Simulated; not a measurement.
```
W N
1.0
     3.00720    0.00000    0.00000
    -1.50360    2.60431    0.00000
     0.00000    0.00000    3.91256
W N
1 2
Direct
  0.66667 0.33333 0.50000
  0.00000 0.00000 0.81825
  0.00000 0.00000 0.18175
```

Space group P-6m2; a structure from a database of computed crystals, not necessarily the ambient phase; not relaxed (largest force 0.5 eV/Å); computed pressure about −16 GPa in this cell.

Theory: DFT PBE, scalar-relativistic, plane waves, PAW.

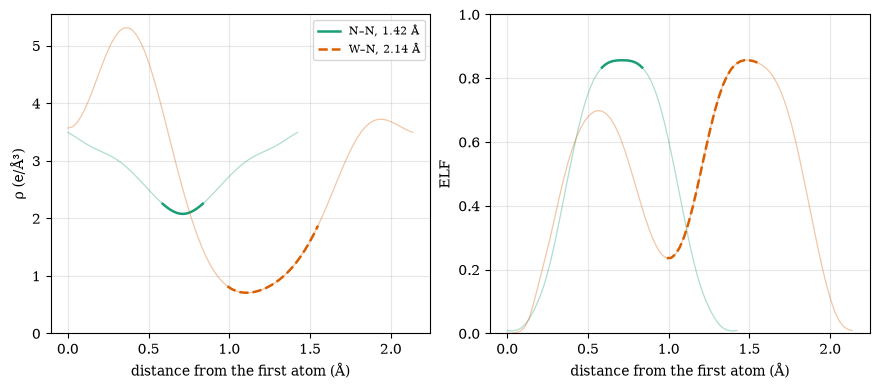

WN$_{2}$. Valence electron density and electron localisation function along straight lines between neighbouring atoms. Thin, pale parts lie inside the atomic spheres.

The density is the valence pseudo-density of a PAW calculation; it isn't the true density close to the nuclei.

Question: What can be read from the curves?

Answer: N–N (1.42 Å): the density is about 2.1 e/Å³ at the midpoint; the ELF peaks at about 0.85 between the atoms: a shared electron pair.
W–N (2.14 Å): the density is about 0.72 e/Å³ at the midpoint; the ELF peaks at about 0.85 in the valence shell of N, 0.6 Å from its nucleus, and is about 0.25 at the midpoint.

The PBE single point behind this (3 atoms in its input) needed 3.1 s of wall time on one thread of Intel Xeon 6975P-C (Granite Rapids), with a peak memory of 0.42 GiB. Launch command: `dft run input.yaml --threads 1 --pin off --max-ram 2048MiB --backend cpu --events-out ev --progress --plain --runs-dir out`. The host was shared, and the program was a development build.
